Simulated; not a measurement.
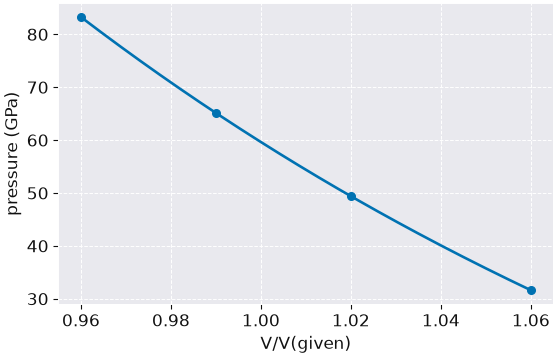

The picture above shows the pressure against V/V(given) for TaN, space group P6_3/mmc (No. 194).

Starting cell:
```
CELL_PARAMETERS angstrom
3.04800 0.00000 0.00000
-1.52400 2.63960 0.00000
0.00000 0.00000 4.91800
ATOMIC_POSITIONS crystal
Ta 0.00000 0.00000 0.00000
Ta 0.00000 0.00000 0.50000
N 0.33333 0.66667 0.25000
N 0.66667 0.33333 0.75000
```

How it was computed, with an electronic-structure code: periodic Kohn-Sham DFT of a crystal at fixed atoms, scaled to the stated factor times the given cell; pressure positive in compression. Level: PBE.

| setting | value |
| --- | --- |
| method | frozen-core PAW |
| relativity | scalar |
| k mesh | 9×9×5 |
| occupations | Fermi–Dirac |
| smearing width | 0.01 eV |
| wave cutoff | 420 eV |
| PAW set | soft_2 |

V(given) is 9.89 Å³/atom.

From this curve and the settings, what does the calculation give for the largest field gradient Vzz at the same points?

The largest field gradient Vzz falls from −19.539 1e21 V/m² at V/V(given) 0.96 to −21.617 1e21 V/m² at 1.06.

```tsv
V/V(given)	largest field gradient Vzz (1e21 V/m²)
0.96	-19.539
0.99	-20.258
1.02	-20.896
1.06	-21.617
```

Note: field gradient without spin-orbit coupling on heavy atoms; no gap: field gradients move with the k mesh; no spin-orbit coupling on heavy atoms; the volumes run don't bracket the minimum of the energy, so any equilibrium value is extrapolated; shape and atomic fractions are frozen while scaling, which makes layered, chain and framework solids too stiff.

Cost: 4 timed runs behind this (inputs of 4 atoms) took 3.4 to 4.1 s of wall time each, on one thread of Arm Neoverse V1. Launch command: `dft run input.yaml --threads 1 --pin off --max-ram 4096MiB --backend cpu --events-out ev --progress --plain --runs-dir out`. The hosts were shared, and the program was a development build.
